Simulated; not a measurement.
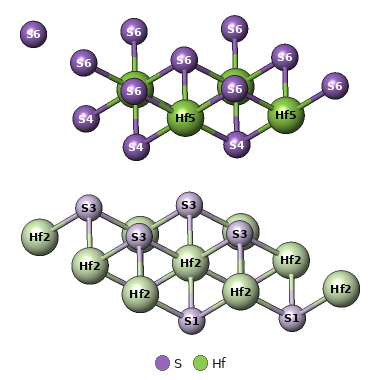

The system is a bilayer of two HfS₂ sheets (1T type) (6 atoms in the cell); the picture shows the structure at the first grid point; the lower layer is drawn fainter. The upper layer of a bilayer is slid over the lower one; relaxed at each slide: the heights of all atoms; the origin of the map has S4 above S3. Places are given modulo a cell vector. The map is drawn in real space over the plane of the slide. The grid has 6 × 6 points; 10 points were computed and 26 follow by symmetry. Energies: mJ/m², counted from the lowest grid point. These are results of DFT PBE+D3(BJ), scalar-relativistic, plane waves, PAW, not measurements. Settings: cutoff 420 eV, k-mesh 9×9×1, gaussian smearing 0.05 eV, no spin polarisation.

Its coordinates:

```
CELL_PARAMETERS angstrom
3.61835 0.00000 0.00000
-1.80918 3.13359 0.00000
0.00000 0.00000 23.32156
ATOMIC_POSITIONS crystal
S 0.66667 0.33332 0.19295
Hf 0.00000 0.00000 0.25536
S 0.33334 0.66668 0.31758
S 0.33334 0.66668 0.46421
Hf 0.66666 0.33332 0.52644
S 0.00000 0.00000 0.58884
```

Range: slide of the upper layer along the first cell vector from 0.000 to 0.833; slide of the upper layer along the second cell vector from 0.000 to 0.833.

Question: What landscape does the calculation give?

Answer: The lowest grid point is at (2/6, 4/6) of the cell vectors. A higher local minimum lies near (4/6, 2/6) of the cell vectors (38 mJ/m² above the lowest at that grid point). The highest grid point, (0/6, 0/6) of the cell vectors, lies 112 mJ/m² above the lowest. On the interpolated surface the easiest way out of the lowest well to the well at (4/6, 2/6) of the cell vectors passes a barrier of about 43 mJ/m². Facing atoms of the upper layer at the lowest point: S above S of a deeper plane, the Hf behind them above Hf; at the highest: S above S, the Hf behind them above S. The relaxed distance between the facing planes is 2.88 Å at the lowest and 3.42 Å at the highest point.

| second ↓, first → | 0/6 | 1/6 | 2/6 | 3/6 | 4/6 | 5/6 |
| --- | --- | --- | --- | --- | --- | --- |
| 5/6 | 101 | 74 | 28 | 28 | 74 | 101 |
| 4/6 | 67 | 28 | 0 | 28 | 67 | 80 |
| 3/6 | 39 | 28 | 28 | 39 | 49 | 49 |
| 2/6 | 67 | 74 | 67 | 49 | 38 | 49 |
| 1/6 | 101 | 101 | 80 | 49 | 49 | 80 |
| 0/6 | 112 | 101 | 67 | 39 | 67 | 101 |

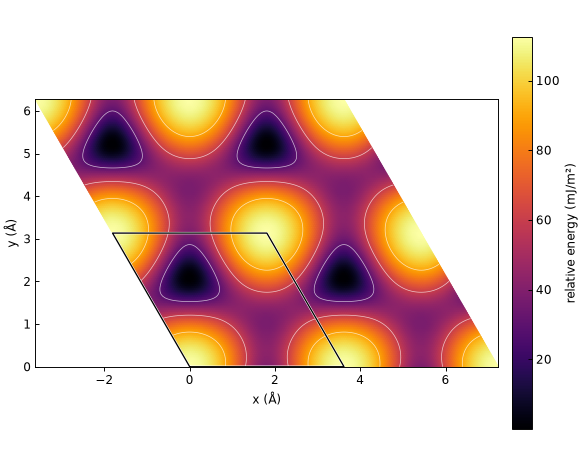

The picture shows a smooth colour map with a few white contour lines, the outline of one cell of the 2 × 2 shown. Between grid points the surface is interpolated.

The whole map (10 points run) took 28 min on 1 thread of Arm Neoverse V1, on a shared host.

PAW datasets: the set soft_1.
